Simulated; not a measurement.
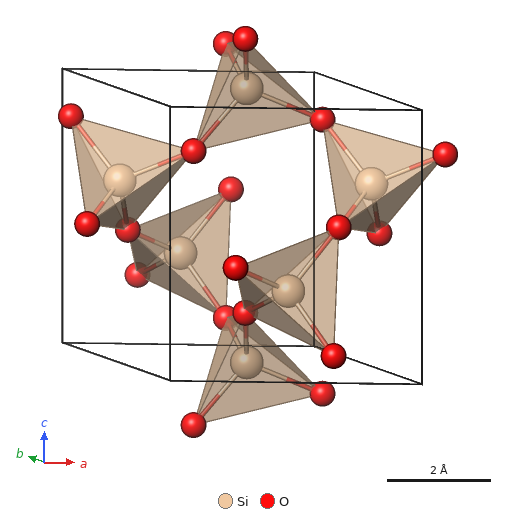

An orthographic polyhedral view of the structure, slightly off an axis. The edges of the conventional unit cell are marked. Some atoms of the next cells are drawn as well.

SiO$_{2}$, space group P3_121 (No. 152), a = 4.920 Å, b = 4.920 Å, c = 5.415 Å, α = 90.00°, β = 90.00°, γ = 120.00°. Its origin is a structure listed in the Materials Project. Earlier steps of the study, as a rule a relaxation of our own, may have changed the cell and positions, so they can lie some per cent off the listed ones. It went into a calculation with the program.

This one geometry was computed with an electronic-structure code (DFT, plane waves, PAW) at four levels of theory: HSE06, PBE, PBE0 and r2SCAN. It was relaxed beforehand with r2SCAN.

Q: Which level gives the highest pressure at this volume, and what does that say about its equilibrium volume?

A: Highest: PBE (5.5 GPa), which points to the largest equilibrium volume. Lowest, with the smallest volume: HSE06 (0.2 GPa), PBE0 (0.0 GPa) and r2SCAN (0.0 GPa). Levels within 0.5 GPa of each other can't be told apart.

Q: How does the band gap change with the level of theory?

A: PBE: a gap of 5.95 eV, indirect; r2SCAN: a gap of 6.60 eV, indirect; HSE06: a gap of 7.79 eV, indirect; PBE0: a gap of 8.55 eV, indirect.

Q: Collect the results in a table.

A:
| level | cutoff (eV) | k-mesh of the run's cell | gap (eV) | pressure (GPa) |
| --- | --- | --- | --- | --- |
| HSE06 | 420 | 6×6×4 | 7.79 | 0.2 |
| PBE | 420 | 6×6×6 | 5.95 | 5.5 |
| PBE0 | 420 | 6×6×4 | 8.55 | 0.0 |
| r2SCAN | 500 | 6×6×6 | 6.60 | 0.0 |

Gaps are taken on the k-mesh, the band path or extra points of each run.

Wall-clock times with 9 atoms in the input: PBE band structure, 13 s; r2SCAN single point, 17 s; HSE06 single point, 3.9 min; PBE0 single point, 3.9 min. They ran on 4 threads of Arm Neoverse N1. Launch command: `dft run input.yaml --threads 4 --pin off --max-ram 6451MiB --backend cpu --events-out ev --progress --plain --runs-dir out`. Each time covers all that its run computed. The hosts were shared, so the times are rough. The program was a development build.
